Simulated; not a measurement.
Cell and atoms:

```
CELL_PARAMETERS angstrom
5.57525 0.00000 0.00000
-2.78763 4.82831 0.00000
0.00000 0.00000 14.75893
ATOMIC_POSITIONS crystal
In 0.66667 0.33333 0.19053
In 0.33333 0.66667 0.30947
In 0.66667 0.33333 0.47614
In 0.00000 0.00000 0.35719
O 0.62994 0.66667 0.41667
O 0.33333 0.96328 0.41667
O 0.03672 0.37006 0.41667
O 0.70339 0.00000 0.25000
O 0.00000 0.70339 0.25000
O 0.29661 0.29661 0.25000
In 0.33333 0.66667 0.52386
In 0.00000 0.00000 0.64281
In 0.33333 0.66667 0.80947
In 0.66667 0.33333 0.69053
O 0.29661 0.00000 0.75000
O 0.00000 0.29661 0.75000
O 0.70339 0.70339 0.75000
O 0.37006 0.33333 0.58333
O 0.66667 0.03672 0.58333
O 0.96328 0.62994 0.58333
In 0.00000 0.00000 0.85719
In 0.66667 0.33333 0.97614
In 0.00000 0.00000 0.14281
In 0.33333 0.66667 0.02386
O 0.96328 0.33333 0.08333
O 0.66667 0.62994 0.08333
O 0.37006 0.03672 0.08333
O 0.03672 0.66667 0.91667
O 0.33333 0.37006 0.91667
O 0.62994 0.96328 0.91667
```

Characterise the structure given above.

Answer. The formula is In2O3. The atoms follow space group R-3c (No. 167); the Bravais lattice is rhombohedral (trigonal R). The structure is of the kind named corundum. The cell comprises 6 formula units: 12 In, 18 O. Each In atom has six O in a distorted octahedral arrangement at 2.16 to 2.29 Å around it. O bonds to four In at 2.16 to 2.29 Å. The bonds build a three-dimensional framework.

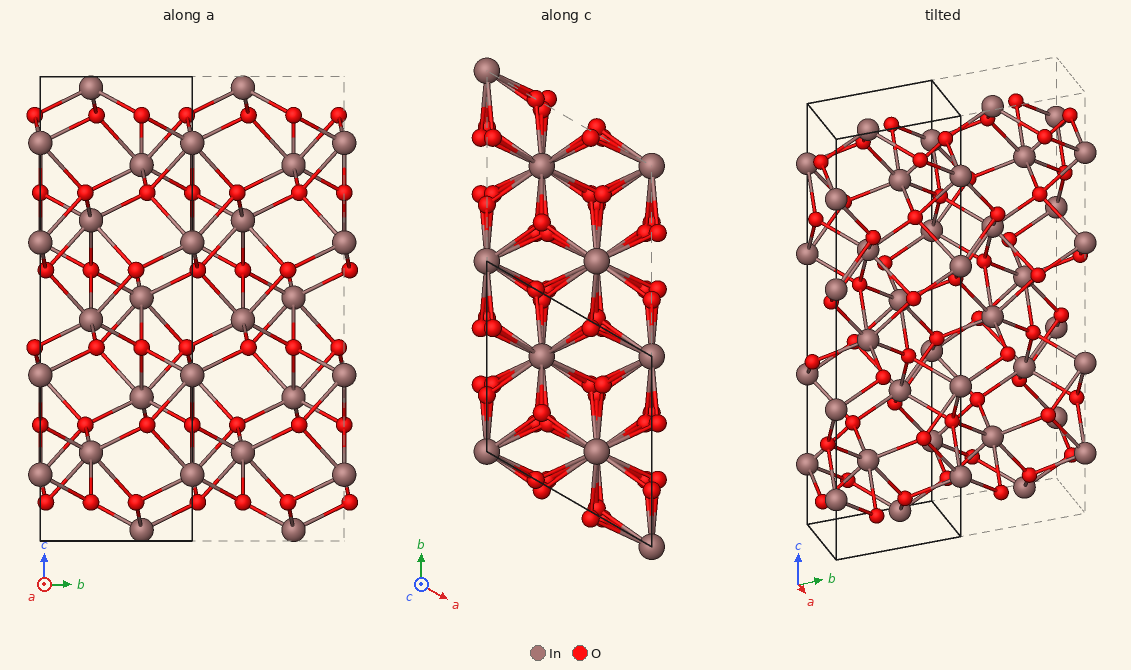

The figure gives a ball-and-stick picture of the atoms, viewed along the a axis, along the c axis and slightly off an axis. The solid frame is a single conventional unit cell within a 1×2×1 block.

The structure comes from a structure as deposited in the Crystallography Open Database. The geometry was optimised with DFT PBE, scalar-relativistic, plane waves, PAW.

A run of the PBE cell relaxation behind this (10 atoms in its input) took 20 s of wall time on 2 threads of Arm Neoverse V2, with a peak memory of 0.52 GiB. Launch command: `dft run input.yaml --threads 2 --pin off --max-ram 5120MiB --backend cpu --events-out ev --progress --plain --runs-dir out`. The host was shared, and the program was a development build.
